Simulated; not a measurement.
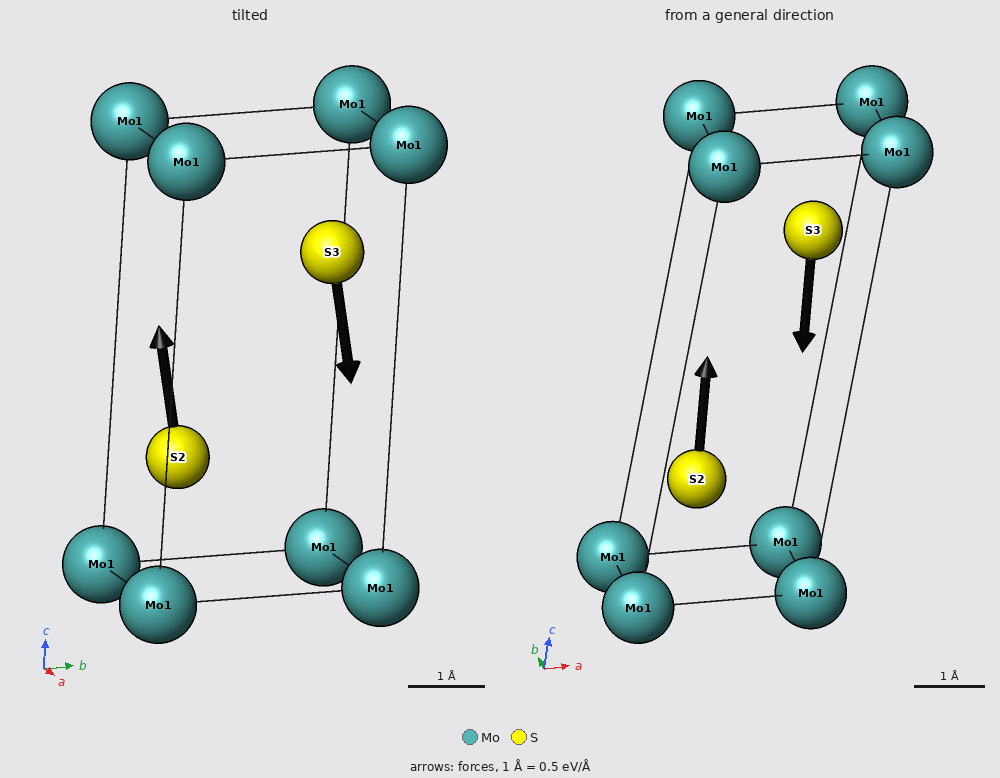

View slightly off an axis and from a general direction, drawn as a spheres-only model. One cell (the run's own, in a reduced setting) is framed, with atoms on its boundary repeated. The arrows are the computed forces on the atoms.

System: MoS2. All computed values are from the program, DFT PBEsol, spin-orbit coupling, plane waves, PAW. Settings: 420 eV cutoff, k-points about 0.30 Å⁻¹ apart, Gaussian smearing of 0.05 eV, no moments seeded, so the run stays non-magnetic, spinor wavefunctions.

> Has this structure been optimised to equilibrium?

No. The atoms still feel forces of up to about 0.71 eV/Å, far above a usual threshold of 0.01 to 0.03 eV/Å.

> Name the atom under the greatest force.

S2 and S3, about 0.71 eV/Å.

The initial geometry was a structure based on an entry of the Crystallography Open Database. Earlier steps of the study may have refined or changed the cell and positions. A calculation with the program used it as input.

Cost: the PBEsol single point with spin-orbit coupling behind this (3 atoms in its input) took 4.8 min of wall time on 4 threads of Intel Xeon at 2.5 GHz (Skylake/Cascade Lake), with a peak memory of 1.6 GiB. The host was shared with other jobs. The program was a development build.
